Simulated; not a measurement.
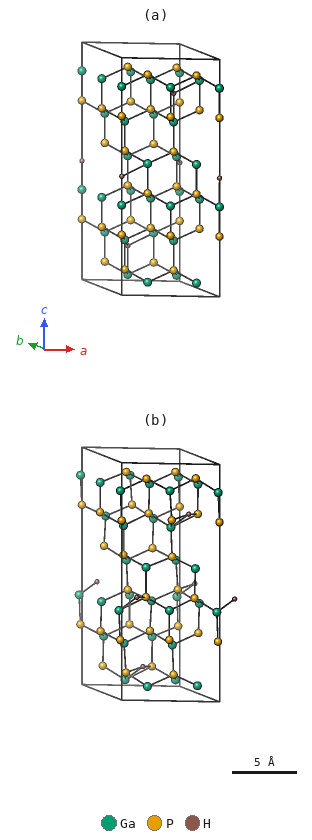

The structure of a defect cell of composition Ga8P8H before (top) and after (bottom) a relaxation, at one scale.

Style: ball-and-stick. Shown: the larger cell on standard axes (3 times the calculation's cell) (origin shifted), slightly off an axis.

Case: H interstitial, charge +0, atoms relaxed.

Level of theory: DFT PBE, scalar-relativistic, plane waves, PAW.

Input file:
```yaml
crystal:
  lattice:
    - [0.0, 5.5051169748, -5.5051169748]
    - [5.5051169748, 5.5051169748, 0.0]
    - [5.5051169748, 0.0, -5.5051169748]
  atoms:
    - { symbol: Ga, position: [0.5, 0.5, 0.0] }
    - { symbol: Ga, position: [0.5, 0.0, 0.0] }
    - { symbol: Ga, position: [1.0, 0.5, 0.0] }
    - { symbol: Ga, position: [1.0, 0.0, 0.0] }
    - { symbol: Ga, position: [0.5, 0.5, 0.5] }
    - { symbol: Ga, position: [0.5, 0.0, 0.5] }
    - { symbol: Ga, position: [1.0, 0.5, 0.5] }
    - { symbol: Ga, position: [1.0, 0.0, 0.5] }
    - { symbol: P, position: [0.375, 0.375, 0.375] }
    - { symbol: P, position: [0.375, 0.875, 0.375] }
    - { symbol: P, position: [0.875, 0.375, 0.375] }
    - { symbol: P, position: [0.875, 0.875, 0.375] }
    - { symbol: P, position: [0.375, 0.375, 0.875] }
    - { symbol: P, position: [0.375, 0.875, 0.875] }
    - { symbol: P, position: [0.875, 0.375, 0.875] }
    - { symbol: P, position: [0.875, 0.875, 0.875] }
    - { symbol: H, position: [0.6368144425, 0.1218874721, 0.6213901368], spin: 1.0 }
basis:
  ecutwfc: 420
  xc_grid: 2
kpoints:
  mp_grid: { grid: [2, 2, 2], shift: [0.0, 0.0, 0.0] }
hamiltonian:
  xc: pbe
scf:
  occupations: { method: gaussian, width: 0.02 }
output:
  forces: true
  stress: false
  eigenvalues: true
  populations: true
  write_density: true
  write_potential: true
  elf: true
  volumetric_format: npy
magnetization:
  spin_polarized: true
relax:
  adjacent_minimum: "off"
  f_tol: 0.02
  max_steps: 60
```

Run as
```bash
dft run input.yaml --threads 4 --pin off --max-ram 10240MiB --backend cpu --events-out ev --progress --plain --runs-dir out
```

### What changed between the two?

After 29 accepted moves (30 points after the start) the energy has fallen by 0.452 eV per cell of the calculation. The largest force component goes from 0.15 to 0.0014 eV/Å. The line search rejected the trial step at point 9 of the run, counted from 0. The forces were under the threshold at step 2 (counted from 0), but the run went on from there. The largest move is that of H17, 1.86 Å along [2 −2 −1]. By element the largest moves are H 1.86 Å, Ga 0.27 Å, P 0.23 Å. The cell doesn't change. Near-neighbour distances that change, for instance: P16–H17 2.708 → 1.810 Å, P11–H17 2.705 → 1.816 Å, Ga5–H17 2.405 → 2.856 Å, Ga2–H17 2.408 → 2.853 Å. Bond angles that change, for instance: P11–Ga8–P16 109.5° → 92.7°, P11–Ga3–P16 109.5° → 120.1°, P13–Ga3–P15 109.5° → 101.7°. The program noted that the starting moments weren't kept. The run may lie on a higher electronic state than the lowest, so the end point isn't shown to be the ground-state structure. Cost: 8.5 min on 4 threads of Arm Neoverse V1 (shared host), peak memory 1.8 GiB.

Limits of the set-up: the k-point mesh may be coarse for a cell with partly filled bands; the periodic images lie only 7.8 Å apart, so the values are limited by the cell's size.
